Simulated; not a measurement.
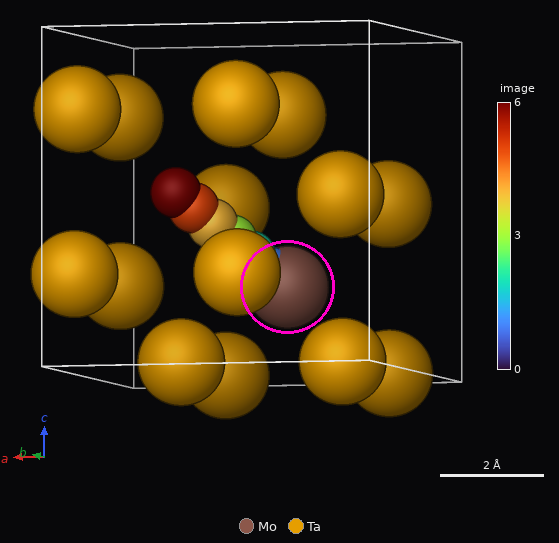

A nudged-elastic-band calculation for a defect cell of composition Ta14Mo (15 atoms in the cell). Images are numbered from 0 (start) to 6 (end). The start is drawn whole; smaller spheres mark the moving atoms (Mo) in the later images, joined by lines and coloured by the number of the image. The picture is a spheres-only view of the simulation cell (origin moved), seen from a free direction. The moving atom is ringed, with any periodic copies.

The calculation used an electronic-structure code, DFT PBE, scalar-relativistic, plane waves, PAW.

The input:
```yaml
crystal:
  lattice:
    - [6.6381247865, 0.0, 0.0]
    - [0.0, 6.6381247865, 0.0]
    - [0.0, 0.0, 6.6381247865]
  atoms:
    - { symbol: Mo, position: [-0.0079795582, -0.0079795582, -0.0079795582] }
    - { symbol: Ta, position: [0.4988898881, 0.0037833493, 0.0037833493] }
    - { symbol: Ta, position: [0.0037833493, 0.4988898881, 0.0037833493] }
    - { symbol: Ta, position: [0.0037833493, 0.0037833493, 0.4988898881] }
    - { symbol: Ta, position: [0.4994720448, 0.4994720448, 0.0073114254] }
    - { symbol: Ta, position: [0.4994720448, 0.0073114254, 0.4994720448] }
    - { symbol: Ta, position: [0.759645819, 0.2452401211, 0.2452401211] }
    - { symbol: Ta, position: [0.0073114254, 0.4994720448, 0.4994720448] }
    - { symbol: Ta, position: [0.2452401211, 0.759645819, 0.2452401211] }
    - { symbol: Ta, position: [0.2452401211, 0.2452401211, 0.759645819] }
    - { symbol: Ta, position: [0.4928019137, 0.4928019137, 0.4928019137] }
    - { symbol: Ta, position: [0.7523539566, 0.7523539566, 0.2477622753] }
    - { symbol: Ta, position: [0.7523539566, 0.2477622753, 0.7523539566] }
    - { symbol: Ta, position: [0.2477622753, 0.7523539566, 0.7523539566] }
    - { symbol: Ta, position: [0.7498692929, 0.7498692929, 0.7498692929] }
basis:
  ecutwfc: 420
  xc_grid: 2
kpoints:
  mp_grid: { grid: [4, 4, 4], shift: [0.5, 0.5, 0.5] }
hamiltonian:
  xc: pbe
scf:
  occupations: { method: gaussian, width: 0.1 }
output:
  forces: true
neb:
  images: 5
  f_tol: 0.05
  max_iterations: 70
  order_check: false
  final_atoms:
    - { symbol: Mo, position: [0.2579802069, 0.2579802069, 0.2579802069] }
    - { symbol: Ta, position: [0.4903536365, 0.0047599382, 0.0047599382] }
    - { symbol: Ta, position: [0.0047599382, 0.4903536365, 0.0047599382] }
    - { symbol: Ta, position: [0.0047599382, 0.0047599382, 0.4903536365] }
    - { symbol: Ta, position: [0.497646113, 0.497646113, 0.0022373295] }
    - { symbol: Ta, position: [0.497646113, 0.0022373295, 0.497646113] }
    - { symbol: Ta, position: [0.7511094394, 0.24621696, 0.24621696] }
    - { symbol: Ta, position: [0.0022373295, 0.497646113, 0.497646113] }
    - { symbol: Ta, position: [0.24621696, 0.7511094394, 0.24621696] }
    - { symbol: Ta, position: [0.24621696, 0.24621696, 0.7511094394] }
    - { symbol: Ta, position: [0.5001311921, 0.5001311921, 0.5001311921] }
    - { symbol: Ta, position: [0.7505277079, 0.7505277079, 0.242688242] }
    - { symbol: Ta, position: [0.7505277079, 0.242688242, 0.7505277079] }
    - { symbol: Ta, position: [0.242688242, 0.7505277079, 0.7505277079] }
    - { symbol: Ta, position: [0.7571985153, 0.7571985153, 0.7571985153] }
```

Launched with:
```bash
dft run input.yaml --threads 4 --pin off --max-ram 10240MiB --backend cpu --events-out ev --progress --plain --runs-dir out
```

Q: What moves, how far, and at what cost in energy?

A: The Mo atom travels furthest, 3.06 Å from end to end, along [1 1 1], on a straight line. At the highest image its nearest neighbour (Ta) is 2.76 Å away, against 2.78 Å at the start, and the surrounding atoms stand up to 0.06 Å off the mean of their end positions. The barrier is about 1.11 eV in both directions, with image 3 at the top; the ends have the same energy. The band is converged.

Limits of the set-up: the periodic images lie only 6.6 Å apart, so the values are limited by the cell's size.

Time and hardware: the PBE path search behind this (15 atoms in its input) took 20 min of wall time on 4 threads of Arm Neoverse V2, with a peak memory of 4.3 GiB. The host was shared, so the time is rough. The program was a development build.
